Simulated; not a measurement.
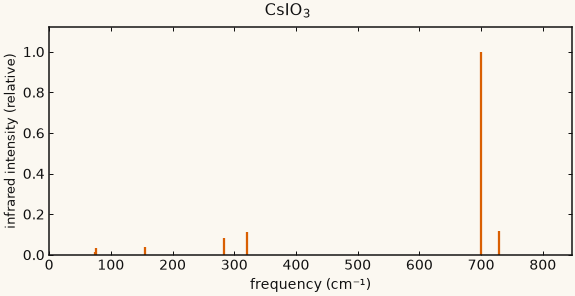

Method: infrared-active and silent optical phonons at the zone centre of an insulator with atoms at rest in the given cell, intensity summed over the level, zero macroscopic field, imaginary frequencies are negative; PAW. Level: PBEsol, no spin polarisation.

- wave cutoff: 420 eV
- k mesh: 6×6×6
- occupations: fixed
- volume relative to the relaxed cell: 1.02

Structure:
```
Cs I O
1.0
     3.27831    1.89273    2.69333
    -3.27831    1.89273    2.69333
     0.00000   -3.78547    2.69333
Cs I O
1 1 3
Direct
  0.30481 0.30481 0.30481
  0.78687 0.78687 0.78687
  0.82446 0.39660 0.82446
  0.82446 0.82446 0.39660
  0.39660 0.82446 0.82446
```

Caption: Infrared spectrum of the zone-centre phonons for CsIO₃, space group R3m (No. 160). The spectrum is scaled to its strongest line. These are zero-field (TO) frequencies; inactive modes don't show.

The strongest infrared line is at 700.4 cm⁻¹, followed by 729.2 (12 % of it), 319.9 (11 % of it) and 282.9 (8 % of it).

The PBEsol phonon run behind this took 3.4 min of wall time on 2 threads (processor not recorded). The program was a development build.
